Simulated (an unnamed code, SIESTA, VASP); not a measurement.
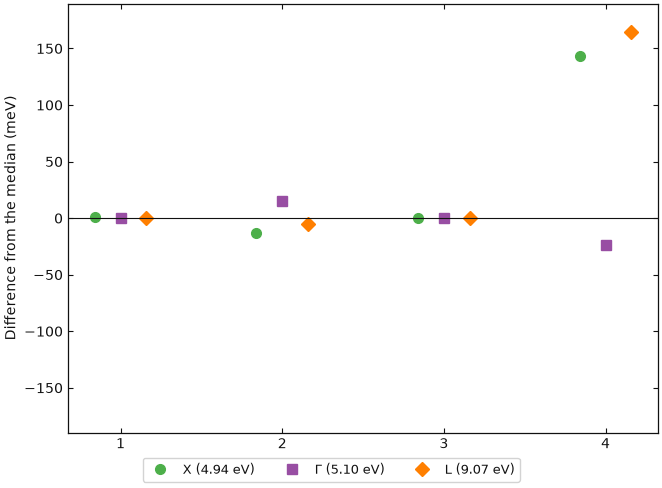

Lowest conduction level at each named k point, counted from the valence-band top at Γ, for antifluorite-type Li2O, space group Fm-3m, 3 atoms in the primitive cell; cubic a = 4.654 Å. Four runs by three programs used PBE (no spin polarisation, no spin-orbit coupling) on the same cell and 10×10×10 k mesh. The plot shows each result less the median of the plane-wave and all-electron runs, which the legend gives.

Q: The programs are the unnamed code (PAW made for the crystal), unnamed-code LAPW, SIESTA and VASP. Which number lies farthest out, and which program is it likely to be?

A: Number 4, off by +165 meV at L; it is SIESTA (local basis). The numbers: 1 unnamed-code LAPW; 2 VASP; 3 the unnamed code (PAW made for the crystal); 4 SIESTA.

The plane-wave and all-electron programs (VASP, unnamed-code LAPW and the unnamed code (PAW made for the crystal)) agree within 16 meV at these points. SIESTA departs by up to +165 meV (at L).

```
                          program          kind  valence electrons  X (eV)  Γ (eV)  L (eV)
                     unnamed LAPW  all-electron                  –   4.943   5.101   9.070
                             VASP   plane waves                 12   4.929   5.116   9.065
unnamed code (PAW made for the crystal)  all-electron                  –   4.942   5.101   9.070
                           SIESTA   local basis                 12   5.085   5.077   9.235
```

Settings. all-electron LAPW, Fermi-Dirac smearing of 0.05 eV (unnamed code). VASP PAW PBE potentials, release 64 (O, Li_sv), 520 eV cutoff, Fermi-Dirac smearing of 0.05 eV (VASP 6.6.1). PAW data sets made for the crystal, fixed occupations (unnamed code). PseudoDojo 0.4 standard (PBE files), Fermi-Dirac smearing of 0.05 eV (SIESTA 5.4.2).

LDA, GGA and most meta-GGA functionals understate gaps. The cell comes from a database of computed structures, and whether it is the stable form of this composition wasn't checked. SIESTA: the basis of atomic orbitals isn't converged, which shifts gaps and empty levels.

Timing: PBE phonon run in the unnamed code, 7.3 s on 2 threads. The hosts were shared, so the times are rough. The unnamed code was a development build.
